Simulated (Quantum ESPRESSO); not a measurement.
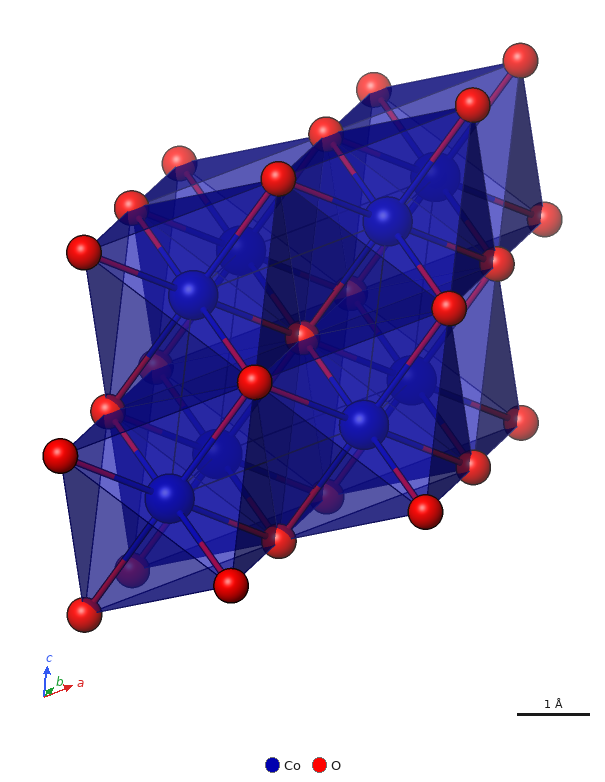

*The structure as given in the input (polyhedral view of the cell of the calculation, seen slightly off an axis; polyhedra are completed across the faces of the cell). An atom can appear more than once, as a periodic image.*

## Run report: CoO, single-point calculation (part 1 of 2)

System: CoO (R-3m, 2 atoms in the cell).
Method: Kohn-Sham DFT of a periodic cell, PBE, SG15 PBE 1.2, spin-polarised (Quantum ESPRESSO 7.5).

The structure derives from a Materials Project entry.

### Input file
```
&CONTROL
  calculation = 'scf'
  prefix = 'pwscf'
  outdir = './tmp'
  pseudo_dir = './pseudo'
  tprnfor = .true.
  tstress = .true.
  disk_io = 'nowf'
/
&SYSTEM
  ibrav = 0
  nat = 2
  ntyp = 2
  ecutwfc = 88
  nbnd = 21
  occupations = 'smearing'
  smearing = 'fd'
  degauss = 0.00367493
  nspin = 2
  starting_magnetization(1) = 0.1176
  starting_magnetization(2) = 0
/
&ELECTRONS
  conv_thr = 4d-10
  electron_maxstep = 120
  mixing_beta = 0.3
/
ATOMIC_SPECIES
Co    58.9332 Co_ONCV_PBE-1.2.upf
O     15.9990 O_ONCV_PBE-1.2.upf
CELL_PARAMETERS angstrom
   1.5054695445    0.8691832468    2.4399269062
  -1.5054695445    0.8691832468    2.4399269062
   0.0000000000   -1.7383664936    2.4399269062
ATOMIC_POSITIONS crystal
Co     0.0000000000    0.0000000000    0.0000000000
O      0.5000000000    0.5000000000    0.5000000000
K_POINTS automatic
4 4 4 0 0 0
```

Command:
```bash
OMP_NUM_THREADS=1 mpirun -n 2 pw.x -nk 2 -in pw.in > pw.out
```

### Log
```
This program is part of the open-source Quantum ESPRESSO suite
     for quantum simulation of materials; please cite
         "P. Giannozzi et al., J. Phys.:Condens. Matter 21 395502 (2009);
         "P. Giannozzi et al., J. Phys.:Condens. Matter 29 465901 (2017);
         "P. Giannozzi et al., J. Chem. Phys. 152 154105 (2020);
          URL
     in publications or presentations arising from this work. More details at

     Message from routine setup:
     using ibrav=0 with symmetry is DISCOURAGED, use correct ibrav instead

     K-points division:     npool     =       2
     Subspace diagonalization in iterative solution of the eigenvalue problem:
     a serial algorithm will be used

     G-vector sticks info
     --------------------
     sticks:   dense  smooth     PW     G-vecs:    dense   smooth      PW
     Sum         769     769    241                14325    14325    2439

     Using Slab Decomposition

     bravais-lattice index     =            0
     lattice parameter (alat)  =       5.6613  a.u.
     unit-cell volume          =     129.2730 (a.u.)^3
     number of atoms/cell      =            2
     number of atomic types    =            2
     number of electrons       =        23.00
     number of Kohn-Sham states=           21
     kinetic-energy cutoff     =      88.0000  Ry
     charge density cutoff     =     352.0000  Ry
     scf convergence threshold =      4.0E-10
     mixing beta               =       0.3000
     number of iterations used =            8  plain     mixing
     Exchange-correlation= PBE
                           (   1   4   3   4   0   0   0)

     celldm(1)=   5.661350  celldm(2)=   0.000000  celldm(3)=   0.000000
     celldm(4)=   0.000000  celldm(5)=   0.000000  celldm(6)=   0.000000

     crystal axes: (cart. coord. in units of alat)
               a(1) = (   0.502517   0.290128   0.814434 )
               a(2) = (  -0.502517   0.290128   0.814434 )
               a(3) = (   0.000000  -0.580257   0.814434 )

     reciprocal axes: (cart. coord. in units 2 pi/alat)
               b(1) = (  0.994991  0.574458  0.409282 )
               b(2) = ( -0.994991  0.574458  0.409282 )
               b(3) = (  0.000000 -1.148917  0.409282 )

     PseudoPot. # 1 for Co read from file:
     Co_ONCV_PBE-1.2.upf
     Pseudo is Norm-conserving, Zval = 17.0
     Generated using ONCVPSP code by D. R. Hamann
     Using radial grid of  602 points,  6 beta functions with:
                l(1) =   0
                l(2) =   0
                l(3) =   1
                l(4) =   1
                l(5) =   2
                l(6) =   2

     PseudoPot. # 2 for O  read from file:
     O_ONCV_PBE-1.2.upf
     Pseudo is Norm-conserving, Zval =  6.0
     Generated using ONCVPSP code by D. R. Hamann
     Using radial grid of  602 points,  4 beta functions with:
                l(1) =   0
                l(2) =   0
                l(3) =   1
                l(4) =   1

     atomic species   valence    mass     pseudopotential
     Co               17.00    58.93320     Co( 1.00)
     O                 6.00    15.99900     O ( 1.00)

     Starting magnetic structure
     atomic species   magnetization
     Co              0.118
     O               0.000

     12 Sym. Ops., with inversion, found

   Cartesian axes

     site n.     atom                  positions (alat units)
         1        Co     tau(   1) = (   0.0000000   0.0000000   0.0000000  )
         2        O      tau(   2) = (   0.0000000   0.0000000   1.2216504  )

     number of k points=    13  Fermi-Dirac smearing, width (Ry)=  0.0037
                       cart. coord. in units 2pi/alat
        k(    1) = (   0.0000000   0.0000000   0.0000000), wk =   0.0156250
        k(    2) = (   0.0000000  -0.2872292   0.1023206), wk =   0.0937500
        k(    3) = (   0.0000000   0.5744583  -0.2046412), wk =   0.0468750
        k(    4) = (  -0.2487478  -0.1436146   0.2046412), wk =   0.0937500
        k(    5) = (  -0.2487478   0.7180729  -0.1023206), wk =   0.1875000
        k(    6) = (  -0.2487478   0.4308438   0.0000000), wk =   0.0937500
        k(    7) = (   0.4974955   0.2872292  -0.4092824), wk =   0.0468750
        k(    8) = (   0.0000000   0.0000000   0.3069618), wk =   0.0312500
        k(    9) = (   0.0000000   0.8616875   0.0000000), wk =   0.0937500
        k(   10) = (   0.0000000   0.5744583   0.1023206), wk =   0.0937500
        k(   11) = (   0.7462433   0.4308438  -0.3069618), wk =   0.0937500
        k(   12) = (   0.7462433   0.1436146  -0.2046412), wk =   0.0937500
        k(   13) = (   0.0000000   0.0000000  -0.6139236), wk =   0.0156250

     Dense  grid:    14325 G-vectors     FFT dimensions: (  36,  36,  36)

     Generating pointlists ...
     new r_m :   0.2924 (alat units)  1.6555 (a.u.) for type    1
     new r_m :   0.2924 (alat units)  1.6555 (a.u.) for type    2

     Initial potential from superposition of free atoms

     starting charge      22.9616, renormalised to      23.0000
     Starting wfcs are random

     Self-consistent Calculation

     iteration #  1     ecut=    88.00 Ry     beta= 0.30
     Davidson diagonalization with overlap
     ethr =  1.00E-02,  avg # of iterations =  8.6

     Threshold (ethr) on eigenvalues was too large:
     Diagonalizing with lowered threshold

     Davidson diagonalization with overlap
     ethr =  8.50E-04,  avg # of iterations =  1.4

     total energy              =    -302.85079875 Ry
     estimated scf accuracy    <       0.19502657 Ry

     total magnetization       =     2.39 Bohr mag/cell
     absolute magnetization    =     2.39 Bohr mag/cell

     iteration #  2     ecut=    88.00 Ry     beta= 0.30
     Davidson diagonalization with overlap
     ethr =  8.48E-04,  avg # of iterations =  1.3

     total energy              =    -302.88089575 Ry
     estimated scf accuracy    <       0.04095095 Ry

     total magnetization       =     2.37 Bohr mag/cell
     absolute magnetization    =     2.37 Bohr mag/cell

     iteration #  3     ecut=    88.00 Ry     beta= 0.30
     Davidson diagonalization with overlap
     ethr =  1.78E-04,  avg # of iterations =  1.4

     total energy              =    -302.89081568 Ry
     estimated scf accuracy    <       0.01599238 Ry

     total magnetization       =     2.38 Bohr mag/cell
     absolute magnetization    =     2.38 Bohr mag/cell

     iteration #  4     ecut=    88.00 Ry     beta= 0.30
     Davidson diagonalization with overlap
     ethr =  6.95E-05,  avg # of iterations =  1.5

     total energy              =    -302.89450450 Ry
     estimated scf accuracy    <       0.00317596 Ry

     total magnetization       =     2.38 Bohr mag/cell
     absolute magnetization    =     2.38 Bohr mag/cell

     iteration #  5     ecut=    88.00 Ry     beta= 0.30
     Davidson diagonalization with overlap
     ethr =  1.38E-05,  avg # of iterations =  3.2

     total energy              =    -302.89608725 Ry
     estimated scf accuracy    <       0.00163993 Ry

     total magnetization       =     2.52 Bohr mag/cell
     absolute magnetization    =     2.53 Bohr mag/cell

     iteration #  6     ecut=    88.00 Ry     beta= 0.30
     Davidson diagonalization with overlap
     ethr =  7.13E-06,  avg # of iterations =  1.3

     total energy              =    -302.89628665 Ry
     estimated scf accuracy    <       0.00094070 Ry

     total magnetization       =     2.52 Bohr mag/cell
     absolute magnetization    =     2.53 Bohr mag/cell

     iteration #  7     ecut=    88.00 Ry     beta= 0.30
     Davidson diagonalization with overlap
     ethr =  4.09E-06,  avg # of iterations =  2.0

     total energy              =    -302.89684983 Ry
     estimated scf accuracy    <       0.00022035 Ry

     total magnetization       =     2.62 Bohr mag/cell
     absolute magnetization    =     2.64 Bohr mag/cell

     iteration #  8     ecut=    88.00 Ry     beta= 0.30
     Davidson diagonalization with overlap
     ethr =  9.58E-07,  avg # of iterations =  1.2

     total energy              =    -302.89687235 Ry
     estimated scf accuracy    <       0.00020879 Ry

     total magnetization       =     2.63 Bohr mag/cell
     absolute magnetization    =     2.64 Bohr mag/cell

     iteration #  9     ecut=    88.00 Ry     beta= 0.30
     Davidson diagonalization with overlap
     ethr =  9.08E-07,  avg # of iterations =  1.0

     total energy              =    -302.89692468 Ry
     estimated scf accuracy    <       0.00017699 Ry

     total magnetization       =     2.69 Bohr mag/cell
     absolute magnetization    =     2.70 Bohr mag/cell

     iteration # 10     ecut=    88.00 Ry     beta= 0.30
     Davidson diagonalization with overlap
     ethr =  7.70E-07,  avg # of iterations =  1.0

     total energy              =    -302.89693430 Ry
     estimated scf accuracy    <       0.00015378 Ry

     total magnetization       =     2.69 Bohr mag/cell
     absolute magnetization    =     2.70 Bohr mag/cell

     iteration # 11     ecut=    88.00 Ry     beta= 0.30
     Davidson diagonalization with overlap
     ethr =  6.69E-07,  avg # of iterations =  1.0

     total energy              =    -302.89695538 Ry
     estimated scf accuracy    <       0.00013110 Ry

     total magnetization       =     2.72 Bohr mag/cell
     absolute magnetization    =     2.73 Bohr mag/cell

     iteration # 12     ecut=    88.00 Ry     beta= 0.30
     Davidson diagonalization with overlap
     ethr =  5.70E-07,  avg # of iterations =  1.2

     total energy              =    -302.89696174 Ry
     estimated scf accuracy    <       0.00004763 Ry

     total magnetization       =     2.75 Bohr mag/cell
     absolute magnetization    =     2.77 Bohr mag/cell

     iteration # 13     ecut=    88.00 Ry     beta= 0.30
     Davidson diagonalization with overlap
     ethr =  2.07E-07,  avg # of iterations =  2.0

     total energy              =    -302.89699248 Ry
     estimated scf accuracy    <       0.00000135 Ry

     total magnetization       =     2.79 Bohr mag/cell
     absolute magnetization    =     2.81 Bohr mag/cell

     iteration # 14     ecut=    88.00 Ry     beta= 0.30
     Davidson diagonalization with overlap
     ethr =  5.86E-09,  avg # of iterations =  2.0

     total energy              =    -302.89697698 Ry
     estimated scf accuracy    <       0.00000537 Ry

     total magnetization       =     2.77 Bohr mag/cell
     absolute magnetization    =     2.79 Bohr mag/cell

     iteration # 15     ecut=    88.00 Ry     beta= 0.30
     Davidson diagonalization with overlap
     ethr =  5.86E-09,  avg # of iterations =  2.8

     total energy              =    -302.89700181 Ry
     estimated scf accuracy    <       0.00000202 Ry

     total magnetization       =     2.81 Bohr mag/cell
     absolute magnetization    =     2.83 Bohr mag/cell

     iteration # 16     ecut=    88.00 Ry     beta= 0.30
     Davidson diagonalization with overlap
     ethr =  5.86E-09,  avg # of iterations =  1.9

     total energy              =    -302.89700128 Ry
     estimated scf accuracy    <       0.00000050 Ry

     total magnetization       =     2.80 Bohr mag/cell
     absolute magnetization    =     2.82 Bohr mag/cell

     iteration # 17     ecut=    88.00 Ry     beta= 0.30
     Davidson diagonalization with overlap
     ethr =  2.17E-09,  avg # of iterations =  2.1

     total energy              =    -302.89700296 Ry
     estimated scf accuracy    <       0.00000026 Ry

     total magnetization       =     2.79 Bohr mag/cell
     absolute magnetization    =     2.81 Bohr mag/cell

     iteration # 18     ecut=    88.00 Ry     beta= 0.30
     Davidson diagonalization with overlap
     ethr =  1.13E-09,  avg # of iterations =  2.0

     total energy              =    -302.89700341 Ry
     estimated scf accuracy    <       0.00000011 Ry
```

Time and hardware: the PBE single point behind this (2 atoms in its input) took 21 s of wall time on 2 MPI ranks of Arm Neoverse V1. The host was shared with other jobs.
